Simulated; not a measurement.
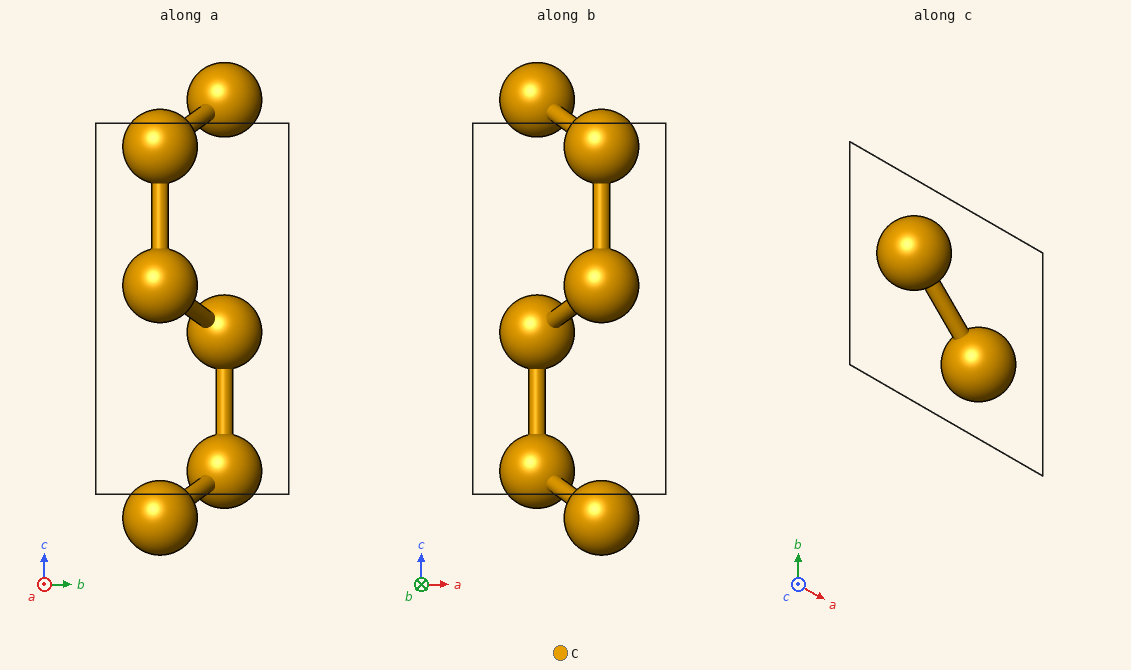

Ball-and-stick representation of a periodic structure, projected along the a axis, along the b axis and along the c axis. One conventional unit cell is framed, with atoms on its boundary repeated.

How many atoms are there in one cell?

Answer. 4 (carbon), counting shared atoms by their share.

Space group?

Answer. P6_3/mmc (No. 194), with C on 4f.

In how many dimensions do the bonds extend?

Answer. The bonds build a three-dimensional framework.

It goes back to an entry, possibly a prediction, of the Crystallography Open Database. The cell was then strained or its atoms displaced on purpose. An electronic-structure calculation with the program was run on it.

Time and hardware: the PBE phonon run behind this took 21 s of wall time on one thread of AMD EPYC 9R45 (Zen 5), with a peak memory of 0.64 GiB. The host was shared, so the time is rough. The program was a development build.
